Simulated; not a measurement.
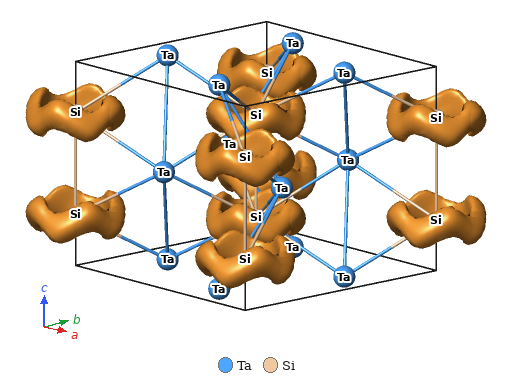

Figure 1: Ta2Si. Isosurface of the electron localisation function at 0.7 (orange), seen at an oblique angle. Only the valence region is drawn (cores and ρ < 0.01 e/Å³ removed). Sticks mark near contacts.

Space group I4/mcm; a structure from a database of computed crystals, not necessarily the ambient phase.

Theory: DFT PBE, scalar-relativistic, plane waves, PAW.

**Where are the electrons localised?**

The surface consists of four regions wrapped around Si (the valence shell of each), counted in one cell of 12 atoms. Regions shared between cells count once.

Values along the shortest contacts:
Si–Si (2.54 Å): the ELF peaks at about 0.60 between the atoms. Ta–Si (2.64 Å): the ELF peaks at about 0.65 in the valence shell of Si, 0.9 Å from its nucleus, and is about 0.30 at the midpoint.

**Does the calculation make it a metal, or give it a gap?**

It has no gap at the Fermi level in this calculation.

Cost: the PBE single point behind this (6 atoms in its input) took 37 s of wall time on one thread of Arm Neoverse V2, with a peak memory of 0.62 GiB. The host was shared, and the program was a development build.
